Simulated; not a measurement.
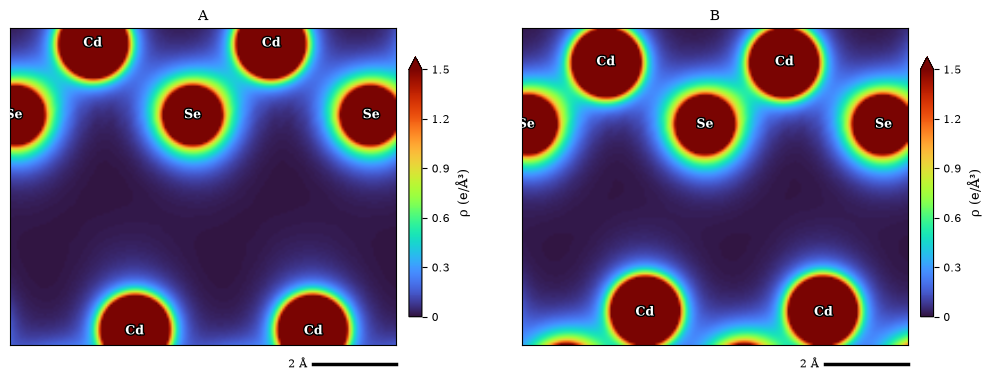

CdSe. The valence electron density of two cells that differ in size and shape, on the (101̄) plane of each (indices in the axes of the calculation cell), at one length scale and on one colour scale; one has 27.8 and the other 32.0 Å³ an atom.

The calculation used DFT PBEsol, scalar-relativistic, plane waves, PAW.

The larger cell:

```yaml
crystal:
  lattice:
    - [-0.33454, 3.49751, 3.04131]
    - [3.04131, -0.33454, 3.04131]
    - [2.70677, 3.16296, 0.00000]
  atoms:
    - { symbol: Cd, position: [0.00000, 0.00000, 0.00000] }
    - { symbol: Se, position: [0.75000, 0.75000, 0.75000] }
```

The smaller cell: a = 4.314 Å, b = 4.314 Å, c = 3.828 Å, α = 63.66°, β = 63.66°, γ = 67.19°.

> Which is the denser cell? Describe the effect of the change.

Panel B is the smaller cell, by 13 % in volume. From the larger cell to the smaller, the shortest Cd–Se contact goes from 2.58 to 2.44 Å, and the density at its midpoint from 0.43 to 0.54 e/Å³; the pressure goes from −3.2 to 4.0 GPa.

Time and hardware: of two timed runs behind this (PBEsol single point; inputs of 2 atoms), the shorter took 24 s of wall time and the longer 42 s, on one thread of Arm Neoverse V2. The hosts were shared with other jobs. The program was a development build.
